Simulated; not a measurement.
```cif
data_structure
_symmetry_space_group_name_H-M 'P 1'
_symmetry_Int_Tables_number 1
_cell_length_a 5.3888
_cell_length_b 5.3888
_cell_length_c 5.3888
_cell_angle_alpha 90.000
_cell_angle_beta 90.000
_cell_angle_gamma 90.000
_cell_volume 156.49
loop_
_atom_site_label
_atom_site_type_symbol
_atom_site_fract_x
_atom_site_fract_y
_atom_site_fract_z
_atom_site_occupancy
Sn1 Sn 0.50000 0.00000 0.00000 1
Sn2 Sn 0.00000 0.50000 0.00000 1
Sn3 Sn 0.00000 0.00000 0.50000 1
Sn4 Sn 0.50000 0.50000 0.50000 1
S1 S 0.00000 0.00000 0.00000 1
S2 S 0.50000 0.50000 0.00000 1
S3 S 0.50000 0.00000 0.50000 1
S4 S 0.00000 0.50000 0.50000 1
```

Space group Fm-3m; computed pressure about 18 GPa in this cell.

These are results of DFT PBE+D3(BJ), scalar-relativistic, plane waves, PAW, not measurements.

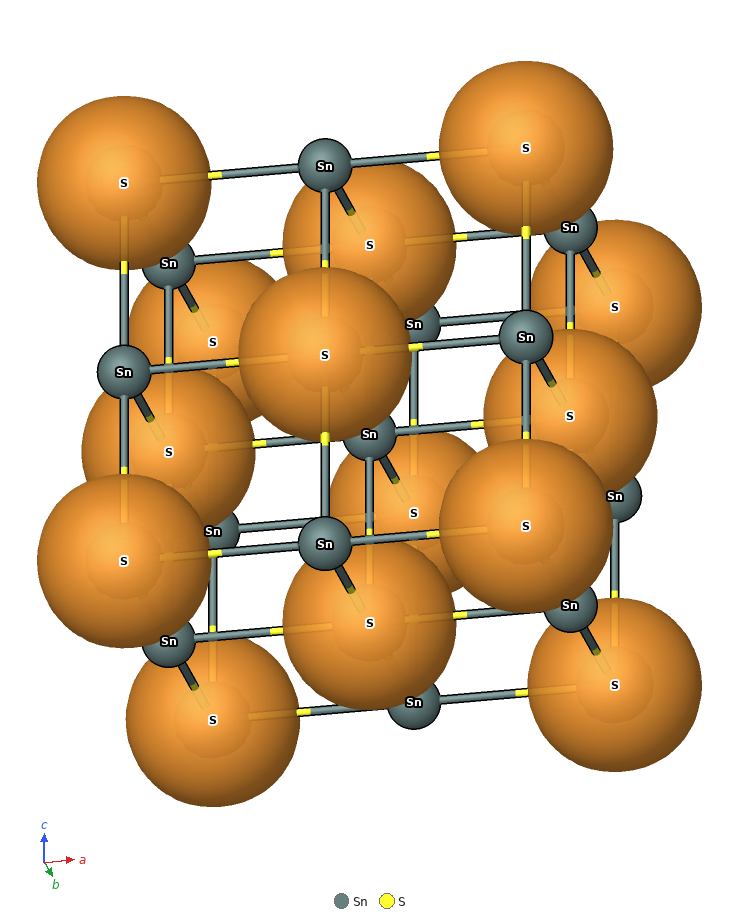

SnS. Isosurface of the electron localisation function at 0.65 (orange), seen at an oblique angle. Core shells and regions of very low density are left out. Sticks mark near contacts.

Core electrons are frozen (PAW), and the valence fields are smoothed inside the atomic spheres.

**Where are the electrons localised?**

At this value the surface marks out four regions wrapped around S (the valence shell of each), counted in one cell of 8 atoms. Regions shared between cells count once.

Values along the shortest contacts:
Sn–S (2.69 Å): the ELF peaks at about 0.85 in the valence shell of S, 0.8 Å from its nucleus, and drops to about 0.30 between the two atoms.

Run time: the PBE+D3(BJ) cell relaxation behind this (2 atoms in its input) needed 3.8 s on one thread of AMD EPYC 9R45 (Zen 5), with a peak memory of 0.41 GiB. Command: `dft run input.yaml --threads 1 --pin off --max-ram 3072MiB --backend cpu --events-out ev --progress --plain --runs-dir out`. The host was shared, and the program was a development build.
